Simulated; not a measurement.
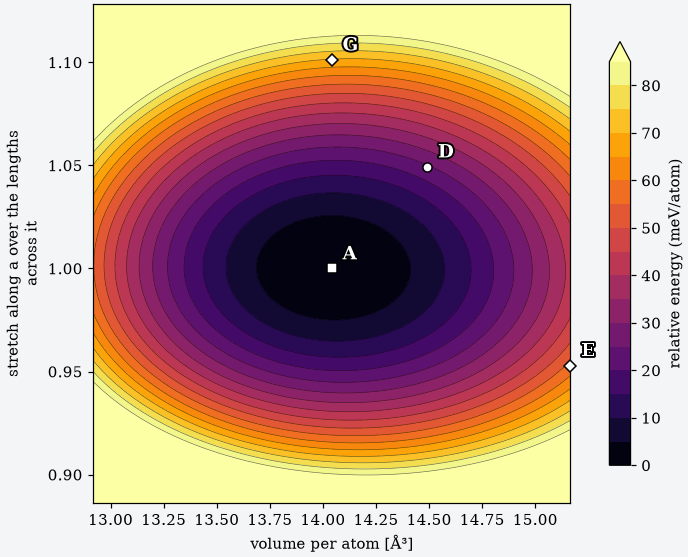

Al2Ru (Fddd, No. 70; 6 atoms in the cell). The energy is mapped over volume and the cell's shape. The first coordinate is: volume per atom; the second: stretch along a over the lengths across it, relative to the relaxed cell. Nothing is relaxed (fractional coordinates fixed). The grid has 11 × 11 points. Points are written as (first, second). All energies are given in meV/atom relative to the lowest grid point. 66 points of the grid have a gap on the k-mesh. The calculation used an electronic-structure code, DFT PBE, scalar-relativistic, plane waves, PAW. Settings: cutoff 420 eV, k-mesh 10×10×10, gaussian smearing 0.03 eV, no spin polarisation.

The picture shows filled contours, one colour for all values above the top of the scale, lettered points. Between grid points the surface is interpolated.

**Is A the lowest point of the computed grid?**

Yes. A, at (14.042 Å³, 1.000), has the lowest energy of the grid.

**What kind of point is each of A, D, G: minimum, saddle, maximum or slope?**

A: minimum; D: on a slope; G: on a slope. (In these two coordinates alone; a stationary point may lie a little off the grid point.)

**Rank the lettered points by energy, lowest first.**

A (0 meV/atom), D (24 meV/atom), E (57 meV/atom), G (70 meV/atom).

PAW datasets: the set soft_1.

The run behind this (6 atoms in its input) took 12 min on 4 threads of Intel Xeon Platinum 8259CL (Skylake/Cascade Lake). Launch command: `dft run input.yaml --threads 4 --pin off --max-ram 8192MiB --backend cpu --events-out ev --progress --plain --runs-dir out`. The host was shared with other jobs. The program was a development build.
